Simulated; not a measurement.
# Calculations on TaF3

## 1. Relaxation

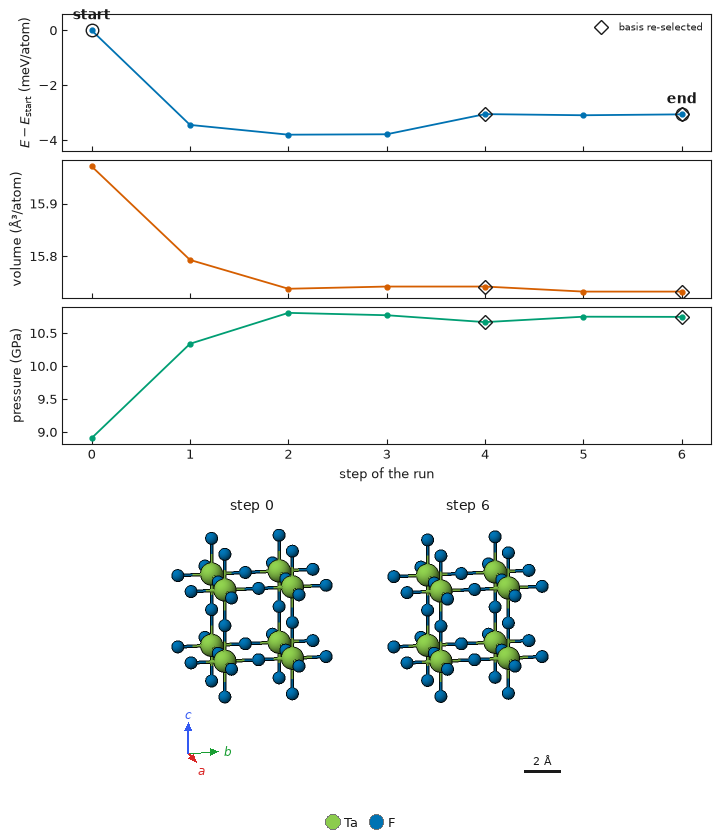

First and last geometry of a relaxation of solid TaF3 (set up in P4/mmm), with the history of the run. A ball-and-stick model of the cell of the calculation, seen slightly off an axis.

Case: biaxial strain in the a-b plane of -4.0 %; c and atoms relaxed.

Level of theory: DFT PBEsol, scalar-relativistic, plane waves, PAW.

The input:
```yaml
crystal:
  lattice:
    - [3.9124932861, 0.0, 0.0]
    - [0.0, 3.9124932861, 0.0]
    - [0.0, 0.0, 4.1733261718]
  atoms:
    - { symbol: Ta, position: [0.0, 0.0, 0.0] }
    - { symbol: F, position: [0.5, 0.0, 0.0] }
    - { symbol: F, position: [0.0, 0.5, 0.0] }
    - { symbol: F, position: [0.0, 0.0, 0.5] }
basis:
  ecutwfc: 420
kpoints:
  mp_grid: { grid: [14, 14, 14] }
hamiltonian:
  xc: pbesol
scf:
  occupations: { method: gaussian, width: 0.1 }
output:
  forces: true
  stress: true
  eigenvalues: true
relax:
  adjacent_minimum: "off"
  f_tol: 0.008
  max_steps: 40
  cell: { stress_tol: 0.015, fix: [a, b, gamma] }
```

Command:
```bash
dft run input.yaml --threads 1 --pin off --max-ram 2560MiB --backend cpu --events-out ev --progress --plain --runs-dir out
```

> What do the curves and the structures tell?

It converged. The atoms keep their places relative to the cell (all moves are under 0.005 Å). The drawn cell changes as follows: a = b unchanged at 3.912 Å, c 4.173 → 4.111 Å (−1.5 %); the volume changes by −1.5 %. Near-neighbour distances that change, for instance: Ta1–F4 2.087 → 2.056 Å. The space group stays P4/mmm (No. 123). The energy falls by 3.1 meV per atom in 4 accepted moves (6 points after the start). All forces vanish by symmetry, so only the cell relaxes. The pressure goes from 8.91 to 10.75 GPa. At 2 points the geometry stayed and the basis and grid were re-selected for the new cell (energy shift of 0.7 meV per atom at most each time). Cost: 91 s on 1 thread of Intel(R) Xeon(R) Platinum 8488C (Sapphire Rapids), with other jobs on the host, peak memory 0.7 GiB.

## 2. Relaxation

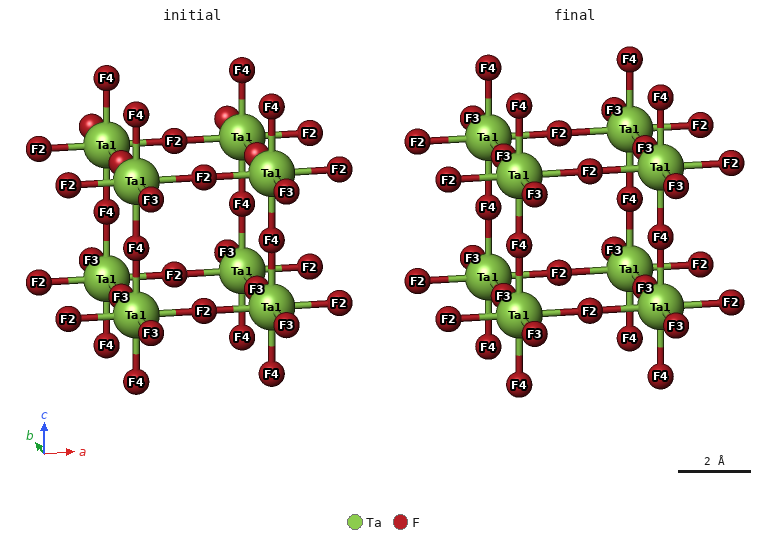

The structure of solid TaF$_{3}$ (set up in Pm-3m) (coarse preliminary run) before (left) and after (right) a relaxation, at one scale.

Style: ball-and-stick. Shown: the cell of the calculation, slightly off an axis.

Level of theory: DFT PBEsol, scalar-relativistic, plane waves, PAW. Settings: plane-wave cutoff 420 eV; k-point mesh 6 × 6 × 6; occupations gaussian; smearing width 0.1 eV; no spin polarisation; cell and atoms relaxed; force threshold 0.05 eV/Å; at most 80 steps.

> What changed between the two?

The atoms keep their places relative to the cell (all moves are under 0.005 Å). Cell: a = b = c 3.901 → 4.072 Å (+4.4 %). Volume +13.8 %. Near-neighbour distances that change, for instance: Ta1–F2 1.951 → 2.036 Å. The space group stays Pm-3m (No. 221). After 3 accepted moves (5 points after the start) the energy has fallen by 118 meV per atom. All forces vanish by symmetry, so only the cell relaxes. Pressure: 20.31 GPa at the start and 0.29 GPa at the end. At 2 points the geometry stayed and the basis and grid were re-selected for the new cell (energy shift of 14.7 meV per atom at most each time).

## 3. Series

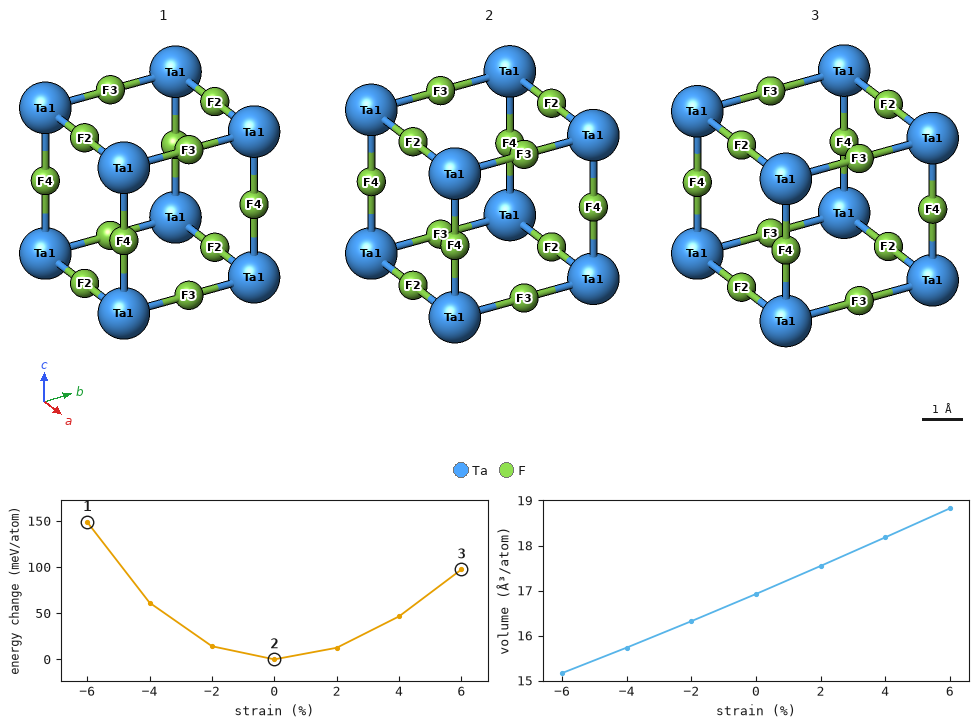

Members of a series of calculations on crystalline TaF$_{3}$ (set up in Pm-3m), marked on the first curve. A ball-and-stick model of the cell of the calculation, seen from a free direction.

These are results of an electronic-structure code, DFT PBEsol, scalar-relativistic, plane waves, PAW, not measurements. (plane-wave cutoff 420 eV; k-point mesh 14 × 14 × 14; occupations gaussian; smearing width 0.1 eV; no spin polarisation)

Describe the series.

Biaxial strain in the a–b plane, c and atoms relaxed. 1 (strain −6.0 %): energy change 149 meV/atom, volume 15.17 Å³ per atom. 2 (strain 0.0 %): energy change 0.0 meV/atom, volume 16.92 Å³ per atom. 3 (strain 6.0 %): energy change 97.4 meV/atom, volume 18.83 Å³ per atom. The rest compares 1 with 3. The drawn cell changes as follows: a = b 3.831 → 4.320 Å (+12.8 %), c 4.134 → 4.035 Å (−2.4 %); the volume changes by +24.1 %. Some distances before and after: F–Ta 1.915 → 2.160 Å, F–Ta 2.067 → 2.017 Å.
